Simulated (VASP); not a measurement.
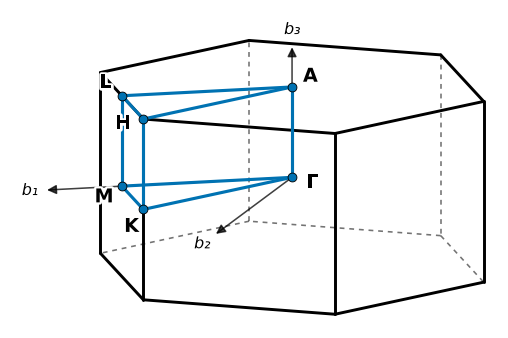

For MgTe, an entry of the Crystallography Open Database, as set up for an electronic-structure calculation: the figure shows the first Brillouin zone with its special points and a band path. All values are computed from the atomic coordinates in the standard setting (tolerance 0.002 Å).

Labels and path follow the convention of Hinuma et al. (2017), as computed by seekpath; the arrows show the directions of the reciprocal primitive vectors b₁, b₂, b₃.

**Which Bravais lattice has this zone?**

A primitive hexagonal lattice (hP; extended symbol hP2). The zone is a hexagonal prism in its combinatorial type: 8 faces (6 with 4 edges, 2 with 6 edges), 18 edges, 12 vertices.

**In which order does the conventional band path visit the special points?**

Γ–M–K–Γ–A–L–H–A | L–M | H–K

Cost: the PBE single point behind this (4 atoms in its input) needed 42 s of wall time on one MPI rank of Intel Xeon Platinum 8488C (Sapphire Rapids). The command was `mpirun -np 1 vasp_std > vasp.out`. The host was shared, so the time is rough.
